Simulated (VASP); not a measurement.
# SiO2: single-point calculation (part 1 of 4)

System: SiO2 (P1, 108 atoms in the cell).
Method: Kohn-Sham DFT of a periodic cell, r2SCAN, VASP PAW PBE potentials, recommended, no spin polarisation (VASP 6.6.1).

The structure derives from a Materials Project entry. It belongs to a series of runs on one base structure; here: supercell [3, 3, 2], atoms moved at random by about 0.05 A.

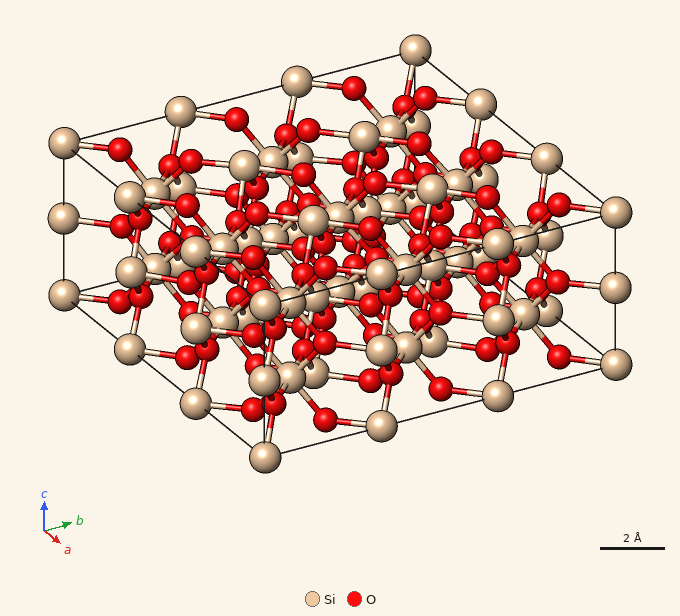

**Figure 1.** The structure as given in the input (ball-and-stick view of the cell of the calculation, seen at an oblique angle).

INCAR:
```
SYSTEM = SiO2
ALGO = Normal ; EDIFF = 1E-5
ENCUT = 450 ; ISIF = 2
ISMEAR = 0 ; LASPH = .TRUE.
LCHARG = .FALSE. ; LMIXTAU = .TRUE.
LREAL = Auto ; LUSENCCL = .FALSE.
LWAVE = .FALSE. ; METAGGA = R2SCAN
NELM = 80 ; NSIM = 8
PREC = Accurate ; SIGMA = 0.05
```

KPOINTS:
```
k-points
0
G
  1 1 1
  0 0 0
```

POSCAR:
```
SiO2
1.0
   12.6995070000      0.0000000000      0.0000000000
    0.0000000000     12.6995070000      0.0000000000
    0.0000000000      0.0000000000      5.3869900000
Si O
36 72
Direct
    0.0008160000      0.0019410000      0.0018400000
   -0.0030780000      0.0021390000      0.5024860000
   -0.0012680000      0.3347060000      0.0020300000
    0.0006950000      0.3334000000      0.5030450000
   -0.0017400000      0.6662820000     -0.0026850000
    0.0014150000      0.6667610000      0.4983710000
    0.3314860000     -0.0006080000      0.0000450000
    0.3326820000      0.0030570000      0.5056060000
    0.3269290000      0.3288710000     -0.0009730000
    0.3323360000      0.3338380000      0.5012100000
    0.3383360000      0.6640400000     -0.0021030000
    0.3381590000      0.6681940000      0.5036930000
    0.6654520000     -0.0038930000      0.0009330000
    0.6669240000     -0.0028990000      0.4961950000
    0.6664960000      0.3311020000     -0.0005470000
    0.6668920000      0.3334170000      0.4971800000
    0.6680690000      0.6687720000      0.0017870000
    0.6647340000      0.6683950000      0.4972070000
    0.1687440000      0.1641350000      0.2550930000
    0.1666190000      0.1637170000      0.7482520000
    0.1667940000      0.5006440000      0.2445300000
    0.1640510000      0.5004710000      0.7474010000
    0.1672230000      0.8351280000      0.2408180000
    0.1672680000      0.8362260000      0.7483430000
    0.4980850000      0.1684440000      0.2514110000
    0.5021160000      0.1658510000      0.7417480000
    0.4997400000      0.4989470000      0.2543180000
    0.5004570000      0.4961470000      0.7433440000
    0.5020880000      0.8349390000      0.2464350000
    0.4999980000      0.8343860000      0.7526090000
    0.8354030000      0.1672730000      0.2494720000
    0.8327220000      0.1691610000      0.7374650000
    0.8330060000      0.5000780000      0.2420620000
    0.8341200000      0.4984610000      0.7548030000
    0.8330370000      0.8349140000      0.2567880000
    0.8342380000      0.8312650000      0.7415670000
    0.2730880000      0.0641240000      0.2461650000
    0.2692870000      0.0639350000      0.7547460000
    0.2690260000      0.3977530000      0.2460210000
    0.2700560000      0.3952780000      0.7537080000
    0.2725460000      0.7274520000      0.2362660000
    0.2704040000      0.7370730000      0.7444260000
    0.5993250000      0.0657780000      0.2453180000
    0.6010840000      0.0635650000      0.7529630000
    0.6013220000      0.3983770000      0.2490170000
    0.6002840000      0.3969650000      0.7447070000
    0.6022950000      0.7283990000      0.2439140000
    0.6057210000      0.7309280000      0.7497000000
    0.9368210000      0.0633930000      0.2487270000
    0.9366170000      0.0650540000      0.7435440000
    0.9375820000      0.3963260000      0.2441190000
    0.9334860000      0.3967980000      0.7590620000
    0.9328360000      0.7314320000      0.2380950000
    0.9356090000      0.7331790000      0.7486820000
    0.1007930000      0.1028270000      0.0038990000
    0.1038470000      0.1069390000      0.5011650000
    0.1008800000      0.4353150000     -0.0004040000
    0.1025370000      0.4355420000      0.5009690000
    0.0983330000      0.7709060000     -0.0032010000
    0.0995080000      0.7704530000      0.5073360000
    0.4367780000      0.1026600000     -0.0051920000
    0.4423960000      0.1043590000      0.4936550000
    0.4337710000      0.4358180000     -0.0086580000
    0.4360110000      0.4345290000      0.5068290000
    0.4378860000      0.7625410000      0.0002320000
    0.4317920000      0.7715680000      0.5009360000
    0.7702420000      0.0997640000      0.0101820000
    0.7737180000      0.0997640000      0.5020760000
    0.7673560000      0.4355570000     -0.0070480000
    0.7733570000      0.4333240000      0.4983510000
    0.7701310000      0.7674170000     -0.0013330000
    0.7676150000      0.7686310000      0.4934810000
    0.0633520000      0.2684580000      0.2481410000
    0.0645210000      0.2682540000      0.7541950000
    0.0636240000      0.6019570000      0.2462980000
    0.0631430000      0.5992930000      0.7528890000
    0.0616880000      0.9338510000      0.2520010000
    0.0653380000      0.9346680000      0.7387550000
    0.3987140000      0.2695590000      0.2421340000
    0.3995400000      0.2672900000      0.7437280000
    0.3979460000      0.6018580000      0.2511280000
    0.3939270000      0.6065610000      0.7466440000
    0.3940830000      0.9370750000      0.2480240000
    0.3984880000      0.9348110000      0.7496670000
    0.7316340000      0.2671830000      0.2537800000
    0.7299440000      0.2668920000      0.7504290000
    0.7321050000      0.6017390000      0.2451970000
    0.7325180000      0.5981210000      0.7442590000
    0.7311470000      0.9323980000      0.2501560000
    0.7309240000      0.9377360000      0.7449060000
    0.2295750000      0.2318410000     -0.0136860000
    0.2383770000      0.2294030000      0.4959360000
    0.2330880000      0.5642930000     -0.0099100000
    0.2325350000      0.5664080000      0.4974940000
    0.2303880000      0.8988680000     -0.0050610000
    0.2320890000      0.8981910000      0.4962410000
    0.5610980000      0.2305210000     -0.0048750000
    0.5667530000      0.2313940000      0.5043550000
    0.5647050000      0.5650080000     -0.0043600000
    0.5659650000      0.5686030000      0.4982750000
    0.5629870000      0.8973470000     -0.0026800000
    0.5627300000      0.8980470000      0.4983800000
    0.9011190000      0.2310540000      0.0018040000
    0.8999690000      0.2303430000      0.5080010000
    0.8962260000      0.5624770000     -0.0020400000
    0.8974490000      0.5610770000      0.4998050000
    0.8937810000      0.9010090000     -0.0004510000
    0.8962040000      0.8955750000      0.4978590000
```

Run on 1 × NVIDIA H100 80GB, 1 thread of AMD EPYC (Zen 3), 1656 GiB of memory available, shared host.

Command:
```bash
cat potpaw_PBE.64/Si/POTCAR potpaw_PBE.64/O/POTCAR > POTCAR
mpirun -np 1 vasp_gam > vasp.out
```

OSZICAR:
```
N       E                     dE             d eps       ncg     rms          rms(c)
DAV:   1     0.574252818579E+04    0.57425E+04   -0.34003E+05   690   0.158E+03
DAV:   2    -0.753466448635E+03   -0.64960E+04   -0.62440E+04   932   0.420E+02
DAV:   3    -0.128916131733E+04   -0.53569E+03   -0.53151E+03   788   0.127E+02
DAV:   4    -0.129959845674E+04   -0.10437E+02   -0.10390E+02   804   0.196E+01
DAV:   5    -0.129975495057E+04   -0.15649E+00   -0.15596E+00   788   0.232E+00    0.743E+01
DAV:   6    -0.103681386000E+04    0.26294E+03   -0.21991E+02   772   0.241E+01    0.395E+01
DAV:   7    -0.104050800884E+04   -0.36941E+01   -0.32162E+01   772   0.101E+01    0.148E+01
DAV:   8    -0.104141128170E+04   -0.90327E+00   -0.25926E+00   788   0.332E+00    0.468E+00
DAV:   9    -0.104153765135E+04   -0.12637E+00   -0.67889E-01   788   0.160E+00    0.128E+00
DAV:  10    -0.104153613667E+04    0.15147E-02   -0.45371E-02   804   0.450E-01    0.670E-01
DAV:  11    -0.104153727626E+04   -0.11396E-02   -0.38185E-03   788   0.131E-01    0.171E-01
DAV:  12    -0.104153721765E+04    0.58615E-04   -0.64622E-04   804   0.705E-02    0.101E-01
DAV:  13    -0.104153726392E+04   -0.46278E-04   -0.43754E-04   804   0.509E-02    0.280E-02
DAV:  14    -0.104153725011E+04    0.13818E-04   -0.66062E-05   788   0.220E-02    0.255E-02
DAV:  15    -0.104153725003E+04    0.71861E-07   -0.17410E-05   420   0.104E-02
   1 F= -.10415373E+04 E0= -.10415373E+04  d E =-.604291E-20
```

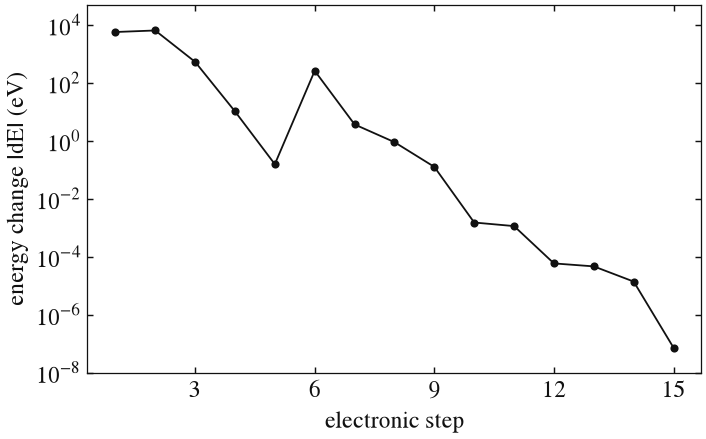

**Figure 2.** Convergence of the self-consistent field: energy change |dE| against the electronic step. It takes 15 electronic steps. The density is held fixed in the first few steps, and dE rises again when its update begins.

Parts of OUTCAR:
```
SYSTEM = SiO2
   EDIFF = 1E-5
   ENCUT = 450
   ISIF = 2
   ISMEAR = 0
   LASPH = .TRUE.
   LREAL = Auto
   METAGGA = R2SCAN
   NELM = 80
   PREC = Accurate

 ion  position               nearest neighbor table
   1  0.001  0.002  0.002-  49 1.74  77 1.78  50 1.80  55 1.80  78 1.85 107 1.87   2 2.69   2 2.70

   2  0.997  0.002  0.502-  50 1.71  49 1.75  78 1.76  77 1.80 108 1.86  56 1.90   1 2.69   1 2.70

   3  0.999  0.335  0.002-  51 1.71  52 1.74  73 1.77  74 1.79 103 1.81  57 1.82   4 2.69   4 2.70

   4  0.001  0.333  0.503-  74 1.78  73 1.79  51 1.80  52 1.81 104 1.83  58 1.83   3 2.69   3 2.70

   5  0.998  0.666  0.997-  53 1.75  76 1.77  54 1.77  75 1.78  59 1.84 105 1.85   6 2.69   6 2.70

   6  0.001  0.667  0.498-  75 1.77  54 1.80  76 1.80  60 1.81  53 1.84 106 1.88   5 2.69   5 2.70

   7  0.331  0.999  0.000-  37 1.73  38 1.74  83 1.74  84 1.79  95 1.81  61 1.87   8 2.66   8 2.72

   8  0.333  0.003  0.506-  38 1.75  37 1.77  84 1.78  83 1.80  96 1.85  62 1.90   7 2.66   7 2.72

   9  0.327  0.329  0.999-  40 1.73  91 1.75  39 1.75  79 1.76  80 1.83  63 1.92  10 2.68  10 2.71

  10  0.332  0.334  0.501-  40 1.76  80 1.77  92 1.78  39 1.79  79 1.82  64 1.84   9 2.68   9 2.71

  11  0.338  0.664  0.998-  82 1.69  41 1.73  81 1.75  65 1.78  93 1.84  42 1.86  12 2.66  12 2.73

  12  0.338  0.668  0.504-  82 1.68  81 1.77  66 1.77  42 1.79  41 1.83  94 1.86  11 2.66  11 2.73

  13  0.665  0.996  0.001-  90 1.77  89 1.78  44 1.79  43 1.79 101 1.81  67 1.87  14 2.67  14 2.72

  14  0.667  0.997  0.496-  90 1.74  89 1.76  43 1.82  44 1.82 102 1.83  68 1.88  13 2.67  13 2.72

  15  0.666  0.331  0.999-  86 1.76  85 1.79  45 1.80  46 1.81  69 1.84  97 1.85  16 2.68  16 2.71

  16  0.667  0.333  0.497-  85 1.76  46 1.77  45 1.78  86 1.79  98 1.82  70 1.85  15 2.68  15 2.71

  17  0.668  0.669  0.002-  47 1.72  48 1.76  87 1.76  71 1.80  88 1.84  99 1.86  18 2.67  18 2.72

  18  0.665  0.668  0.497-  48 1.74  47 1.75 100 1.78  87 1.81  88 1.82  72 1.82  17 2.67  17 2.72

  19  0.169  0.164  0.255-  56 1.72  92 1.78  55 1.78  37 1.84  91 1.85  73 1.88  20 2.66  20 2.73

  20  0.167  0.164  0.748-  56 1.71  91 1.74  55 1.79  38 1.82  92 1.84  74 1.86  19 2.66  19 2.73

  21  0.167  0.501  0.245-  57 1.77  93 1.80  94 1.80  58 1.80  75 1.84  39 1.84  22 2.68  22 2.71

  22  0.164  0.500  0.747-  58 1.75  93 1.77  57 1.78  76 1.79  94 1.81  40 1.90  21 2.68  21 2.71

  23  0.167  0.835  0.241-  95 1.75  59 1.78  96 1.79  77 1.84  60 1.86  41 1.91  24 2.65  24 2.73

  24  0.167  0.836  0.748-  95 1.74  60 1.77  96 1.77  78 1.80  59 1.80  42 1.82  23 2.65  23 2.73

  25  0.498  0.168  0.251-  62 1.69  97 1.78  61 1.79  79 1.80  98 1.80  43 1.83  26 2.64  26 2.75

  26  0.502  0.166  0.742-  62 1.72  98 1.73  97 1.76  61 1.79  44 1.81  80 1.83  25 2.64  25 2.75

  27  0.500  0.499  0.254-  64 1.78 100 1.79  45 1.82  99 1.82  63 1.83  81 1.84  28 2.63  28 2.75

  28  0.500  0.496  0.743-  64 1.70  63 1.76  46 1.79  99 1.81 100 1.81  82 1.95  27 2.63  27 2.75

  29  0.502  0.835  0.246- 101 1.74 102 1.75  65 1.81  66 1.82  47 1.86  83 1.89  30 2.66  30 2.73

  30  0.500  0.834  0.753- 101 1.74 102 1.78  66 1.80  65 1.80  84 1.81  48 1.88  29 2.66  29 2.73

  31  0.835  0.167  0.249-  67 1.76 103 1.77  68 1.79 104 1.80  85 1.83  49 1.84  32 2.63  32 2.76

  32  0.833  0.169  0.737- 104 1.69  68 1.72  86 1.80 103 1.84  50 1.87  67 1.89  31 2.63  31 2.76

  33  0.833  0.500  0.242- 105 1.73  69 1.78 106 1.79  70 1.79  87 1.82  51 1.87  34 2.62  34 2.76

  34  0.834  0.498  0.755- 105 1.73  69 1.73 106 1.78  70 1.79  52 1.81  88 1.81  33 2.62  33 2.76

  35  0.833  0.835  0.257- 108 1.71  72 1.74  89 1.79 107 1.79  71 1.82  53 1.83  36 2.61  36 2.78

  36  0.834  0.831  0.742- 108 1.73  72 1.77  54 1.79  71 1.80 107 1.81  90 1.88  35 2.61  35 2.78

  37  0.273  0.064  0.246-   7 1.73   8 1.77  19 1.84
  38  0.269  0.064  0.755-   7 1.74   8 1.75  20 1.82
  39  0.269  0.398  0.246-   9 1.75  10 1.79  21 1.84
  40  0.270  0.395  0.754-   9 1.73  10 1.76  22 1.90
  41  0.273  0.727  0.236-  11 1.73  12 1.83  23 1.91
  42  0.270  0.737  0.744-  12 1.79  24 1.82  11 1.86
  43  0.599  0.066  0.245-  13 1.79  14 1.82  25 1.83
  44  0.601  0.064  0.753-  13 1.79  26 1.81  14 1.82
  45  0.601  0.398  0.249-  16 1.78  15 1.80  27 1.82
  46  0.600  0.397  0.745-  16 1.77  28 1.79  15 1.81
  47  0.602  0.728  0.244-  17 1.72  18 1.75  29 1.86
  48  0.606  0.731  0.750-  18 1.74  17 1.76  30 1.88
  49  0.937  0.063  0.249-   1 1.74   2 1.75  31 1.84
  50  0.937  0.065  0.744-   2 1.71   1 1.80  32 1.87
  51  0.938  0.396  0.244-   3 1.71   4 1.80  33 1.87
  52  0.933  0.397  0.759-   3 1.74  34 1.81   4 1.81
  53  0.933  0.731  0.238-   5 1.75  35 1.83   6 1.84
  54  0.936  0.733  0.749-   5 1.77  36 1.79   6 1.80
  55  0.101  0.103  0.004-  19 1.78  20 1.79   1 1.80
  56  0.104  0.107  0.501-  20 1.71  19 1.72   2 1.90
  57  0.101  0.435  1.000-  21 1.77  22 1.78   3 1.82
  58  0.103  0.436  0.501-  22 1.75  21 1.80   4 1.83
  59  0.098  0.771  0.997-  23 1.78  24 1.80   5 1.84
  60  0.100  0.770  0.507-  24 1.77   6 1.81  23 1.86
  61  0.437  0.103  0.995-  26 1.79  25 1.79   7 1.87
  62  0.442  0.104  0.494-  25 1.69  26 1.72   8 1.90
  63  0.434  0.436  0.991-  28 1.76  27 1.83   9 1.92
  64  0.436  0.435  0.507-  28 1.70  27 1.78  10 1.84
  65  0.438  0.763  0.000-  11 1.78  30 1.80  29 1.81
  66  0.432  0.772  0.501-  12 1.77  30 1.80  29 1.82
  67  0.770  0.100  0.010-  31 1.76  13 1.87  32 1.89
  68  0.774  0.100  0.502-  32 1.72  31 1.79  14 1.88
  69  0.767  0.436  0.993-  34 1.73  33 1.78  15 1.84
  70  0.773  0.433  0.498-  34 1.79  33 1.79  16 1.85
  71  0.770  0.767  0.999-  36 1.80  17 1.80  35 1.82
  72  0.768  0.769  0.493-  35 1.74  36 1.77  18 1.82
  73  0.063  0.268  0.248-   3 1.77   4 1.79  19 1.88
  74  0.065  0.268  0.754-   4 1.78   3 1.79  20 1.86
  75  0.064  0.602  0.246-   6 1.77   5 1.78  21 1.84
  76  0.063  0.599  0.753-   5 1.77  22 1.79   6 1.80
  77  0.062  0.934  0.252-   1 1.78   2 1.80  23 1.84
  78  0.065  0.935  0.739-   2 1.76  24 1.80   1 1.85
  79  0.399  0.270  0.242-   9 1.76  25 1.80  10 1.82
  80  0.400  0.267  0.744-  10 1.77   9 1.83  26 1.83
  81  0.398  0.602  0.251-  11 1.75  12 1.77  27 1.84
  82  0.394  0.607  0.747-  12 1.68  11 1.69  28 1.95
  83  0.394  0.937  0.248-   7 1.74   8 1.80  29 1.89
  84  0.398  0.935  0.750-   8 1.78   7 1.79  30 1.81
  85  0.732  0.267  0.254-  16 1.76  15 1.79  31 1.83
  86  0.730  0.267  0.750-  15 1.76  16 1.79  32 1.80
  87  0.732  0.602  0.245-  17 1.76  18 1.81  33 1.82
  88  0.733  0.598  0.744-  34 1.81  18 1.82  17 1.84
  89  0.731  0.932  0.250-  14 1.76  13 1.78  35 1.79
  90  0.731  0.938  0.745-  14 1.74  13 1.77  36 1.88
  91  0.230  0.232  0.986-  20 1.74   9 1.75  19 1.85
  92  0.238  0.229  0.496-  19 1.78  10 1.78  20 1.84
  93  0.233  0.564  0.990-  22 1.77  21 1.80  11 1.84
  94  0.233  0.566  0.497-  21 1.80  22 1.81  12 1.86
  95  0.230  0.899  0.995-  24 1.74  23 1.75   7 1.81
  96  0.232  0.898  0.496-  24 1.77  23 1.79   8 1.85
  97  0.561  0.231  0.995-  26 1.76  25 1.78  15 1.85
  98  0.567  0.231  0.504-  26 1.73  25 1.80  16 1.82
  99  0.565  0.565  0.996-  28 1.81  27 1.82  17 1.86
 100  0.566  0.569  0.498-  18 1.78  27 1.79  28 1.81
 101  0.563  0.897  0.997-  30 1.74  29 1.74  13 1.81
 102  0.563  0.898  0.498-  29 1.75  30 1.78  14 1.83
 103  0.901  0.231  0.002-  31 1.77   3 1.81  32 1.84
 104  0.900  0.230  0.508-  32 1.69  31 1.80   4 1.83
 105  0.896  0.562  0.998-  34 1.73  33 1.73   5 1.85
 106  0.897  0.561  0.500-  34 1.78  33 1.79   6 1.88
 107  0.894  0.901  1.000-  35 1.79  36 1.81   1 1.87
 108  0.896  0.896  0.498-  35 1.71  36 1.73   2 1.86

  LATTYP: Found a simple tetragonal cell.
 ALAT       =    12.6995070000
 C/A-ratio  =     0.4241889075

  Lattice vectors:
```
